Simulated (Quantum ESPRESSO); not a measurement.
**Single-point calculation of TaS$_{2}$**

System: TaS$_{2}$ (P-3m1, 3 atoms in the cell).
Method: Kohn-Sham DFT of a periodic cell, PBE, SG15 PBE 1.2, no spin polarisation (Quantum ESPRESSO 7.5).

The structure derives from an entry of the Crystallography Open Database.

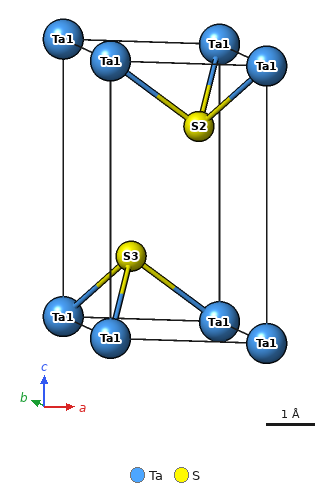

Fig. 1: The structure as given in the input (ball-and-stick view of the cell of the calculation, seen slightly off an axis; atoms are numbered from 1 in the order of the input). Near neighbours in the crystal (not all of them lie inside the picture): Ta has 6 S at 2.43 Å; S has 3 Ta at 2.43 Å.

Input:
```
&CONTROL
  calculation = 'scf'
  prefix = 'pwscf'
  outdir = './tmp'
  pseudo_dir = './pseudo'
  tprnfor = .true.
  tstress = .true.
  disk_io = 'nowf'
/
&SYSTEM
  ibrav = 0
  nat = 3
  ntyp = 2
  ecutwfc = 75
  nbnd = 28
  occupations = 'smearing'
  smearing = 'fd'
  degauss = 0.00367493
/
&ELECTRONS
  conv_thr = 6d-10
  electron_maxstep = 120
  mixing_beta = 0.5
/
ATOMIC_SPECIES
Ta   180.9479 Ta_ONCV_PBE-1.2.upf
S     32.0600 S_ONCV_PBE-1.2.upf
CELL_PARAMETERS angstrom
   3.3500000000    0.0000000000    0.0000000000
  -1.6750000000    2.9011851027    0.0000000000
   0.0000000000    0.0000000000    5.8600000000
ATOMIC_POSITIONS crystal
Ta     0.0000000000    0.0000000000    0.0000000000
S      0.6666666667    0.3333333333    0.7500000000
S      0.3333333333    0.6666666667    0.2500000000
K_POINTS automatic
4 4 2 0 0 0
```

Run as:
```bash
OMP_NUM_THREADS=1 mpirun -n 2 pw.x -nk 2 -in pw.in > pw.out
```

Log:
```
This program is part of the open-source Quantum ESPRESSO suite
     for quantum simulation of materials; please cite
         "P. Giannozzi et al., J. Phys.:Condens. Matter 21 395502 (2009);
         "P. Giannozzi et al., J. Phys.:Condens. Matter 29 465901 (2017);
         "P. Giannozzi et al., J. Chem. Phys. 152 154105 (2020);
          URL
     in publications or presentations arising from this work. More details at

     Message from routine setup:
     using ibrav=0 with symmetry is DISCOURAGED, use correct ibrav instead

     K-points division:     npool     =       2
     Subspace diagonalization in iterative solution of the eigenvalue problem:
     a serial algorithm will be used

     G-vector sticks info
     --------------------
     sticks:   dense  smooth     PW     G-vecs:    dense   smooth      PW
     Sum         835     835    241                33775    33775    5229

     Using Slab Decomposition

     bravais-lattice index     =            0
     lattice parameter (alat)  =       6.3306  a.u.
     unit-cell volume          =     384.3390 (a.u.)^3
     number of atoms/cell      =            3
     number of atomic types    =            2
     number of electrons       =        39.00
     number of Kohn-Sham states=           28
     kinetic-energy cutoff     =      75.0000  Ry
     charge density cutoff     =     300.0000  Ry
     scf convergence threshold =      6.0E-10
     mixing beta               =       0.5000
     number of iterations used =            8  plain     mixing
     Exchange-correlation= PBE
                           (   1   4   3   4   0   0   0)

     celldm(1)=   6.330583  celldm(2)=   0.000000  celldm(3)=   0.000000
     celldm(4)=   0.000000  celldm(5)=   0.000000  celldm(6)=   0.000000

     crystal axes: (cart. coord. in units of alat)
               a(1) = (   1.000000   0.000000   0.000000 )
               a(2) = (  -0.500000   0.866025   0.000000 )
               a(3) = (   0.000000   0.000000   1.749254 )

     reciprocal axes: (cart. coord. in units 2 pi/alat)
               b(1) = (  1.000000  0.577350 -0.000000 )
               b(2) = (  0.000000  1.154701  0.000000 )
               b(3) = (  0.000000 -0.000000  0.571672 )

     PseudoPot. # 1 for Ta read from file:
     Ta_ONCV_PBE-1.2.upf
     Pseudo is Norm-conserving, Zval = 27.0
     Generated using ONCVPSP code by D. R. Hamann
     Using radial grid of  602 points,  8 beta functions with:
                l(1) =   0
                l(2) =   0
                l(3) =   1
                l(4) =   1
                l(5) =   2
                l(6) =   2
                l(7) =   3
                l(8) =   3

     PseudoPot. # 2 for S  read from file:
     S_ONCV_PBE-1.2.upf
     Pseudo is Norm-conserving, Zval =  6.0
     Generated using ONCVPSP code by D. R. Hamann
     Using radial grid of  602 points,  4 beta functions with:
                l(1) =   0
                l(2) =   0
                l(3) =   1
                l(4) =   1

     atomic species   valence    mass     pseudopotential
     Ta               27.00   180.94790     Ta( 1.00)
     S                 6.00    32.06000     S ( 1.00)

     12 Sym. Ops., with inversion, found

   Cartesian axes

     site n.     atom                  positions (alat units)
         1        Ta     tau(   1) = (   0.0000000   0.0000000   0.0000000  )
         2        S      tau(   2) = (   0.5000000   0.2886751   1.3119403  )
         3        S      tau(   3) = (  -0.0000000   0.5773503   0.4373134  )

     number of k points=     8  Fermi-Dirac smearing, width (Ry)=  0.0037
                       cart. coord. in units 2pi/alat
        k(    1) = (   0.0000000   0.0000000   0.0000000), wk =   0.0625000
        k(    2) = (   0.0000000   0.0000000  -0.2858362), wk =   0.0625000
        k(    3) = (   0.0000000   0.2886751   0.0000000), wk =   0.3750000
        k(    4) = (   0.0000000   0.2886751  -0.2858362), wk =   0.3750000
        k(    5) = (   0.0000000  -0.5773503   0.0000000), wk =   0.1875000
        k(    6) = (   0.0000000  -0.5773503  -0.2858362), wk =   0.1875000
        k(    7) = (   0.2500000   0.4330127   0.0000000), wk =   0.3750000
        k(    8) = (   0.2500000   0.4330127  -0.2858362), wk =   0.3750000

     Dense  grid:    33775 G-vectors     FFT dimensions: (  36,  36,  64)

     Initial potential from superposition of free atoms

     starting charge      38.8900, renormalised to      39.0000
     Starting wfcs are random

     Self-consistent Calculation

     iteration #  1     ecut=    75.00 Ry     beta= 0.50
     Davidson diagonalization with overlap
     ethr =  1.00E-02,  avg # of iterations = 12.0

     Threshold (ethr) on eigenvalues was too large:
     Diagonalizing with lowered threshold

     Davidson diagonalization with overlap
     ethr =  6.83E-04,  avg # of iterations =  2.0

     total energy              =    -537.69218162 Ry
     estimated scf accuracy    <       0.25323679 Ry

     iteration #  2     ecut=    75.00 Ry     beta= 0.50
     Davidson diagonalization with overlap
     ethr =  6.49E-04,  avg # of iterations =  2.8

     total energy              =    -537.70074962 Ry
     estimated scf accuracy    <       0.37647788 Ry

     iteration #  3     ecut=    75.00 Ry     beta= 0.50
     Davidson diagonalization with overlap
     ethr =  6.49E-04,  avg # of iterations =  2.0

     total energy              =    -537.78143249 Ry
     estimated scf accuracy    <       0.02564759 Ry

     iteration #  4     ecut=    75.00 Ry     beta= 0.50
     Davidson diagonalization with overlap
     ethr =  6.58E-05,  avg # of iterations =  3.1

     total energy              =    -537.78347724 Ry
     estimated scf accuracy    <       0.00190940 Ry

     iteration #  5     ecut=    75.00 Ry     beta= 0.50
     Davidson diagonalization with overlap
     ethr =  4.90E-06,  avg # of iterations =  5.1

     total energy              =    -537.78379802 Ry
     estimated scf accuracy    <       0.00032866 Ry

     iteration #  6     ecut=    75.00 Ry     beta= 0.50
     Davidson diagonalization with overlap
     ethr =  8.43E-07,  avg # of iterations =  1.6

     total energy              =    -537.78385725 Ry
     estimated scf accuracy    <       0.00000369 Ry

     iteration #  7     ecut=    75.00 Ry     beta= 0.50
     Davidson diagonalization with overlap
     ethr =  9.46E-09,  avg # of iterations =  2.9

     total energy              =    -537.78385857 Ry
     estimated scf accuracy    <       0.00000031 Ry

     iteration #  8     ecut=    75.00 Ry     beta= 0.50
     Davidson diagonalization with overlap
     ethr =  7.96E-10,  avg # of iterations =  2.4

     total energy              =    -537.78385866 Ry
     estimated scf accuracy    <       0.00000002 Ry

     iteration #  9     ecut=    75.00 Ry     beta= 0.50
     Davidson diagonalization with overlap
     ethr =  6.37E-11,  avg # of iterations =  2.1

     total energy              =    -537.78385867 Ry
     estimated scf accuracy    <          1.2E-09 Ry

     iteration # 10     ecut=    75.00 Ry     beta= 0.50
     Davidson diagonalization with overlap
     ethr =  2.96E-12,  avg # of iterations =  2.9

     End of self-consistent calculation

          k = 0.0000 0.0000 0.0000 (  4225 PWs)   bands (ev):

   -54.6641 -21.1406 -21.1144 -21.1144  -6.5184  -6.4827  -6.3789  -6.3789
    -6.3517  -6.3376  -6.3376  -0.9302   1.1684   7.2302   9.9446   9.9446
    12.8845  13.4448  13.4448  14.2082  14.2082  14.4765  18.3287  18.3287
    19.4319  19.7919  23.2370  23.2370

          k = 0.0000 0.0000-0.2858 (  4218 PWs)   bands (ev):

   -54.6641 -21.1407 -21.1144 -21.1144  -6.5184  -6.4827  -6.3789  -6.3789
    -6.3517  -6.3376  -6.3376  -0.6678   0.6766   8.4701   9.9731   9.9731
    10.6701  13.3081  13.3081  14.1798  14.1798  15.4419  18.7406  18.7406
    19.6846  21.3138  23.4374  23.4374

          k = 0.0000 0.2887 0.0000 (  4219 PWs)   bands (ev):

   -54.6575 -21.2666 -21.1493 -21.1109  -6.5091  -6.4918  -6.3819  -6.3744
    -6.3460  -6.3421  -6.3386  -0.0501   1.1277   8.2405   9.1667   9.9285
    10.2644  12.0220  12.4288  13.7731  15.7756  15.7976  18.5518  18.6365
    21.2852  21.9124  22.6616  23.7680

          k = 0.0000 0.2887-0.2858 (  4220 PWs)   bands (ev):

   -54.6575 -21.2666 -21.1493 -21.1110  -6.5091  -6.4918  -6.3819  -6.3744
    -6.3460  -6.3421  -6.3386   0.1907   0.8062   8.4588   9.1903  10.1356
    10.2314  11.8732  12.0548  13.7709  15.8823  16.4172  17.9576  18.4787
    20.9517  21.2368  22.9904  24.8320

          k = 0.0000-0.5774 0.0000 (  4216 PWs)   bands (ev):

   -54.6509 -21.4142 -21.1838 -21.0810  -6.5005  -6.4996  -6.3850  -6.3699
    -6.3464  -6.3396  -6.3395   0.7626   1.4567   7.2212   9.5898   9.7091
    10.1200  10.7645  11.9698  13.4030  16.5900  17.1363  18.7867  19.4357
    19.8278  21.6303  23.1099  23.3176

          k = 0.0000-0.5774-0.2858 (  4228 PWs)   bands (ev):

   -54.6509 -21.4142 -21.1838 -21.0811  -6.5005  -6.4996  -6.3850  -6.3699
    -6.3464  -6.3396  -6.3395   0.6679   1.5995   7.1341   8.9636   9.8305
     9.9904  11.9769  12.2458  12.9582  16.5830  17.1268  18.6788  18.7555
    19.5872  20.9599  21.0667  24.5059

          k = 0.2500 0.4330 0.0000 (  4209 PWs)   bands (ev):

   -54.6509 -21.3575 -21.2424 -21.0812  -6.5008  -6.4996  -6.3808  -6.3739
    -6.3447  -6.3413  -6.3402   1.0431   1.1401   8.2466   8.8825   9.5876
    10.0110  10.3070  11.4367  14.9732  15.8670  16.8136  17.8801  19.7865
    20.3737  22.4301  23.3759  23.6788

          k = 0.2500 0.4330-0.2858 (  4206 PWs)   bands (ev):

   -54.6509 -21.3574 -21.2424 -21.0812  -6.5008  -6.4996  -6.3808  -6.3739
    -6.3447  -6.3413  -6.3402   1.0005   1.1883   8.1917   8.5043   9.9652
    10.1584  10.5949  11.3427  14.9516  15.1010  16.8443  18.0889  19.7442
    21.3594  22.2018  22.3933  22.8317

     the Fermi energy is    13.8524 ev

!    total energy              =    -537.78385867 Ry
     estimated scf accuracy    <          2.7E-10 Ry
     smearing contrib. (-TS)   =      -0.00125320 Ry
     internal energy E=F+TS    =    -537.78260547 Ry

     The total energy is F=E-TS. E is the sum of the following terms:
     one-electron contribution =    -394.25262264 Ry
     hartree contribution      =     222.63460377 Ry
     xc contribution           =     -49.73737727 Ry
     ewald contribution        =    -316.42720932 Ry

     convergence has been achieved in  10 iterations

     Forces acting on atoms (cartesian axes, Ry/au):

     atom    1 type  1   force =     0.00000000    0.00000000    0.00000000
     atom    2 type  2   force =     0.00000000   -0.00000000   -0.04732817
     atom    3 type  2   force =    -0.00000000   -0.00000000    0.04732817

     Total force =     0.066932     Total SCF correction =     0.000039

     Computing stress (Cartesian axis) and pressure

          total   stress  (Ry/bohr**3)                   (kbar)     P=       98.86
   0.00057152  -0.00000000   0.00000000           84.07       -0.00        0.00
   0.00000000   0.00057152   0.00000000            0.00       84.07        0.00
   0.00000000   0.00000000   0.00087317            0.00        0.00      128.45

=------------------------------------------------------------------------------=
   JOB DONE.
=------------------------------------------------------------------------------=
```

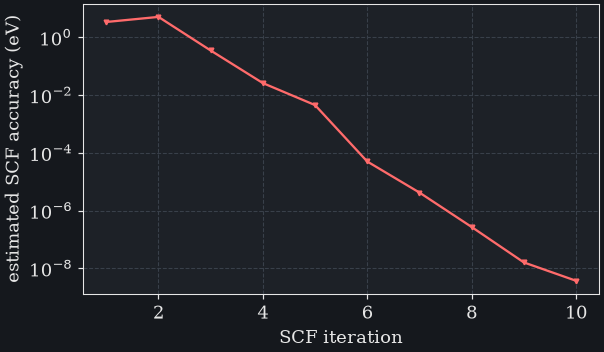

Fig. 2: Convergence of the self-consistent field: estimated SCF accuracy against the iteration. The field takes 10 iterations in all.

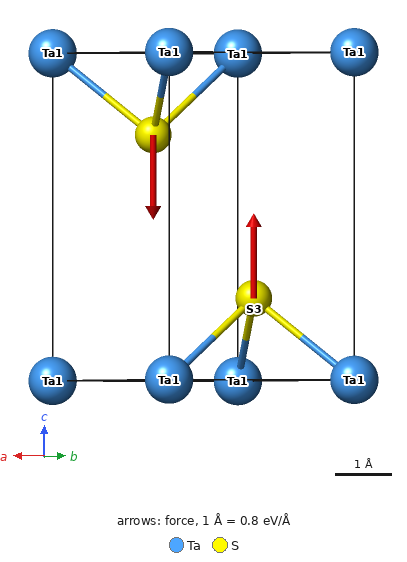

Fig. 3: Forces on the atoms as red arrows (ball-and-stick view of the cell of the calculation, seen at an oblique angle; atoms are numbered from 1 in the order of the input). The largest act on S2, S3 (1.22 eV/Å). 

Summary:

| quantity | value |
| --- | --- |
| outcome | converged |
| space group (tolerance 0.01 Å) | P-3m1 (164) |
| electrons treated | 39 |
| free energy | −7316.9221 eV |
| Fermi energy | 13.852 eV |
| gap on the k-point mesh | none (metallic) |
| pressure | 9.89 GPa |
| largest force (length of the vector) | 1.217 eV/Å |
| hardware | 2 threads of AMD EPYC (Zen 3), 12 GiB of memory available, shared host |
| wall time | 13 s (CPU time 25 s) |
| peak memory | 0.18 GiB |

Notes:

Points of doubt noted for this run: coarse mesh. Spin–orbit coupling is left out, which matters for Ta. The cell holds an odd number of electrons but the run has no spin polarisation, so it comes out as a metal. The k-point mesh is coarse for a cell of this size, so the results may not be converged.
